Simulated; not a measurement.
MgSn4O8 (cell charge +2, with a compensating background) (cell with a defect)

```
Sn O Mg
1.0
    -4.82652    0.00000    3.23817
     4.82652    0.00000    3.23817
     0.00000    4.82837   -3.23817
Sn O Mg
4 8 1
Direct
  0.21976 0.78939 0.52732
  0.76657 0.19254 0.47722
  0.99145 0.99009 0.00049
  0.49406 0.49106 0.00408
  0.05064 0.32765 0.33520
  0.49096 0.76656 0.33799
  0.92652 0.75911 0.20268
  0.44402 0.20548 0.16992
  0.54007 0.77424 0.83472
  0.06090 0.22398 0.80192
  0.93312 0.65308 0.66668
  0.49690 0.21547 0.66938
  0.49048 0.48826 0.50233
```

All numbers below come from DFT PBE, scalar-relativistic, plane waves, PAW.

Question: What will maps of the valence pseudo-density and electron localisation function show?

Answer: Mg–O (1.97 Å): the density is about 0.46 e/Å³ at the midpoint; the ELF peaks at about 0.85 in the valence shell of O, 0.6 Å from its nucleus, and is about 0.35 at the midpoint (an ionic contact with no shared pair).
Mg–O (2.11 Å): the density is about 0.32 e/Å³ at the midpoint; the ELF peaks at about 0.85 in the valence shell of O, 0.6 Å from its nucleus, and is about 0.30 at the midpoint; an ionic contact with no shared pair.
Sn–O (2.11 Å): the density is about 0.59 e/Å³ at the midpoint; the ELF peaks at about 0.80 in the valence shell of O, 0.6 Å from its nucleus, and is about 0.25 at the midpoint; no localised pair shows between them.

Question: Metal or insulator at this level of theory?

Answer: It is gapped, with a Kohn–Sham gap of 1.0 eV at the computed k-points (the band edges may lie off the mesh, which would make the gap smaller).

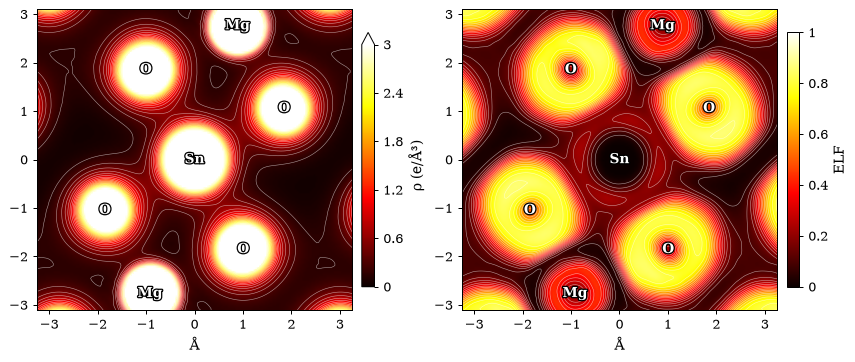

Computed valence pseudo-density and electron localisation function on the (011̄) plane of the calculation cell, in this order. 

In a PAW calculation such maps are meaningful between the atoms, not at the nuclei.

A run of the PBE relaxation behind this (13 atoms in its input) took 69 s of wall time on 4 threads of Arm Neoverse V1, with a peak memory of 0.58 GiB. Command: `dft run input.yaml --threads 4 --pin off --max-ram 8192MiB --backend cpu --events-out ev --progress --plain --runs-dir out`. The host was shared, and the program was a development build.
